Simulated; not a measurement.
# A series of single points on SnS

System: SnS (I4/mmm, 2 atoms in the cell).
Method: DFT, PBE, all-electron PAW with datasets made for the crystal, scalar-relativistic, no spin polarisation.

The 6 runs differ only in the geometry, by a strain of the cell at fixed fractional positions. Against run 4, the strain is εzz = η. The structure derives from an entry of the Crystallography Open Database.

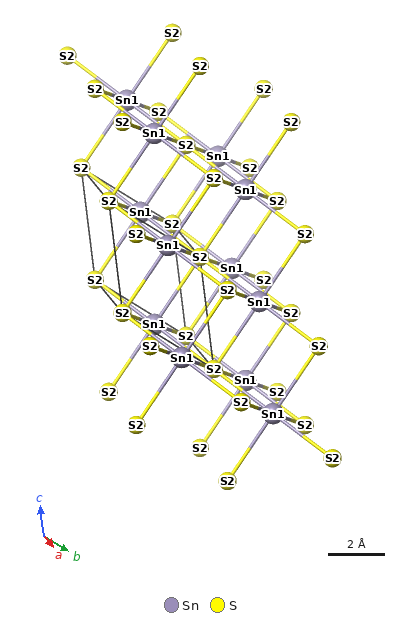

Figure 1. The structure of run 4 (ball-and-stick view of the reduced cell, repeated 2 × 2 × 2, seen slightly off an axis; bonded neighbours outside the cell are drawn too; atoms are numbered from 1 in the order of the input).

### Input of run 4
```yaml
crystal:
  lattice:
    - [0.0, 2.9, 2.929]
    - [2.9, 0.0, 2.929]
    - [2.9, 2.9, 0.0]
  atoms:
    - { symbol: Sn, position: [0.5, 0.5, 0.5] }
    - { symbol: S, position: [0.0, 0.0, 0.0] }
kpoints:
  mp_grid: { grid: [9, 9, 9] }
scf:
  occupations: { method: fermi_dirac, width: 0.03 }
hamiltonian:
  xc: pbe
  pseudopotentials: { kind: all_electron, datasets: crystal }
output:
  forces: true
  stress: true
  eigenvalues: true
  efg: { contact_densities: true }
```

Command:
```bash
dft run input.yaml --threads 1 --pin off --max-ram 3072MiB --backend cpu --events-out ev --progress --plain --runs-dir out
```

Run 2 differs from it as follows:
```diff
-    - [0.0, 2.9, 2.929]
-    - [2.9, 0.0, 2.929]
+    - [0.0, 2.9, 2.842]
+    - [2.9, 0.0, 2.842]
```

### Results, with one run withheld

```csv
run,strain parameter η (%),"free energy per atom, from the lowest run given (meV)",pressure (GPa)
1,−3.9604,18.77,3.50
2,−2.9703,?,?
3,−1.9802,4.42,2.05
4,0.0000,0.00,0.85
5,0.9901,0.84,0.34
6,1.9802,3.39,−0.12
```

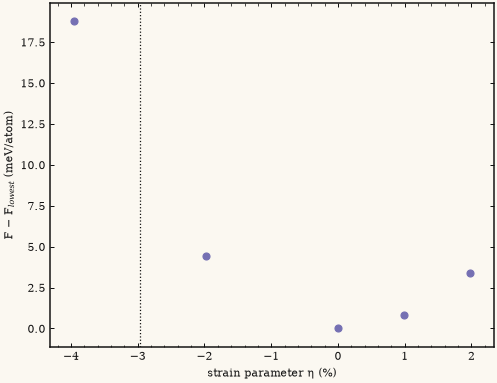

Figure 2. Free energy per atom of the runs given; the dotted line marks run 2.

Estimate the energy of run 2 from the others.

A cubic polynomial in the coordinate, fitted to the 5 runs given, misses them by at most 0.01 meV per atom. With x = η + 0.5941, it reads F = 0.40629 − 1.3167 x + 1.0775 x² − 0.045098 x³ (meV per atom). At run 2 it gives 10.22 meV per atom, and the run itself gives 10.20. The fit has its minimum at η = 0.0423 %.

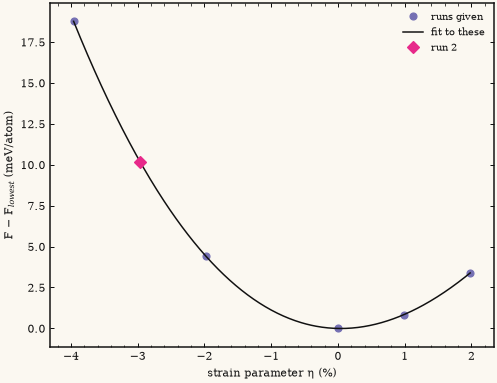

Figure 3. The fit and the withheld run.

### Output, shortened to warnings, some set-up lines, iterations and results (run 2)
```
Basis set: ecut = 260 eV, 459 PW (Γ), exchange–correlation on 48×48×48 points (8 copies of the dense FFT grid, shifted against one another)
Symmetry: 16 space group operations
k-points: 75 of 729
Initial density: superposition of atomic densities (neutral atoms: chi_scale 0, normalization atom)
[...]
SCF iter   1: F=—  HF=-178953.221762 eV  |F-HF|=—  |Δ(HF+E_count)|=         —  Δρ=3.31e-2  dr2=1.18e0  ethr=5.68e-3  ⟨swp⟩=2.6  Hψ=5454  notcnv=0
SCF iter   2: F=—  HF=-178952.947236 eV  |F-HF|=—  |Δ(HF+E_count)|=   2.75e-1  Δρ=1.62e-2  dr2=1.56e-1  ethr=5.68e-3  ⟨swp⟩=3.1  Hψ=2728  notcnv=0  defer=3
SCF iter   3: F=—  HF=-178952.908580 eV  |F-HF|=—  |Δ(HF+E_count)|=   3.87e-2  Δρ=5.30e-3  dr2=1.22e-2  ethr=6.07e-5  ⟨swp⟩=2.1  Hψ=4962  notcnv=0  defer=7
SCF iter   4: F=—  HF=-178952.910450 eV  |F-HF|=—  |Δ(HF+E_count)|=   1.87e-3  Δρ=6.09e-4  dr2=1.70e-4  ethr=6.07e-5  ⟨swp⟩=2.4  Hψ=2132  notcnv=0  defer=7
SCF iter   5: F=—  HF=-178952.911361 eV  |F-HF|=—  |Δ(HF+E_count)|=   9.11e-4  Δρ=1.25e-4  dr2=6.90e-6  ethr=8.49e-7  ⟨swp⟩=3.0  Hψ=2606  notcnv=0  defer=2
SCF iter   6: F=—  HF=-178952.911365 eV  |F-HF|=—  |Δ(HF+E_count)|=   4.03e-6  Δρ=4.41e-5  dr2=1.25e-6  ethr=3.45e-8  ⟨swp⟩=3.0  Hψ=2027  notcnv=0  defer=2
SCF iter   7: F=-178952.911366 eV  HF=-178952.911366 eV  |F-HF|=8.00e-9  |Δ(HF+E_count)|=   6.32e-7  Δρ=4.28e-6  dr2=7.51e-9  ethr=6.24e-9  ⟨swp⟩=3.0  Hψ=2181  notcnv=0  …
SCF 1 converged in 7 iterations: F = -178952.911366 eV  dr2 = 7.51e-9
  Residual-converged pass: ⟨swp⟩=3.2  Hψ=2503  notcnv=0  max |occ|·‖R‖ = 5.3e-6 eV (tolerance 5.3e-6 eV)  dr2=6.97e-9  dr2_onsite=5.02e-8  max |Δocc| = 7.6e-10
SCF converged after 7 iterations
Free energy (F): -178952.911366 eV
Harris-Foulkes:  -178952.911366 eV  (|F-HF|=8.00e-9)
Internal energy: -178952.911365 eV  (E = F + TS)
E sigma→0 (E₀):  -178952.911365 eV
Entropy (-TS):   -0.000001 eV (-0.000 meV/atom)
Past the cutoff: the bands carry plane waves up to 1.75 times it, of which those up to 1.5 times it add -0.000124 eV an atom, each by itself; the spheres take 0.000250 eV an atom off the energy for waves past 1.75 times it
By the cutoff:   a pressure is off by up to 0.006 GPa (1.2 times the spheres' own share and the shells' term, over an atom's volume, and 0.004 GPa: a bound that held against runs at twice the plane waves)
Past the cutoffs: a stress includes 0.0004 GPa for waves and charges beyond them, in addition to the slope of what the spheres take
In the spheres:  the bands' charges fall short by 9.5e-7 e at most (sound up to 1e-3)
Fermi energy:    11.260452 eV
--- Per-component energies (eV) ---
  E_band       = -55.331463
  E_kinetic    = 190.780718
  E_local      = -1118.232230  (includes V_loc(G=0)·N_el)
  E_nonlocal   = 174.431127
  E_hartree    = 537.709239
  E_xc         = -117.393945
  E_vxc        = -147.591156  (∫ρ·V_xc dr)
  E_paw        = -180564.230529  (= ΣΔE_a)
  E_vpaw       = -3732.121644  (= ΣTr[D̂ρ^β])
  E_ewald      = -1557.958982
  E_smearing   = -0.000001  (= −TS)
  E_closure    = 3501.983237  (closes the sum)
  Σ components = -178952.911366   (vs F -178952.911366, Δ=0.00e0)
  The terms above E_closure are by the made datasets' own strengths, without shells solved beside the bands.
--- Forces (eV/Å), atoms counted from 1 ---
  atom   1  Sn    -0.00000000     0.00000000    -0.00000000
  atom   2  S      0.00000000     0.00000000     0.00000000
  max |Σ_I F_I| component: 6.90e-30 eV/Å
--- Stress (GPa, compression-positive) ---
        1.772348       0.000000      -0.000000
        0.000000       1.772348      -0.000000
       -0.000000      -0.000000       4.681298
  P = ⅓ Tr σ = 2.7420 GPa (27.420 kbar)
--- PAW observables at the nuclei: V_zz in 10²¹ V/m², potentials from the cell's mean, atoms counted from 1 ---
  atom   1  Sn V_zz =    -2.915642   η = 0.0000   by run symmetry: allowed
            electrostatic potential = -8171.591690 V   contact ρ = 1236405.271528 e/Å³
  atom   2  S  V_zz =    -0.166051   η = 0.0000   by run symmetry: allowed
            electrostatic potential = -1635.398403 V   contact ρ = 19789.969310 e/Å³
```

The program warns: the field gradients leave out spin–orbit coupling.

Run times: 6 timed runs behind this (inputs of 2 atoms) took 8.7 to 12 s of wall time each (median 9.4 s), on one thread of AMD EPYC 7R43 (Zen 3). The hosts were shared, so the times are rough. The program was a development build.
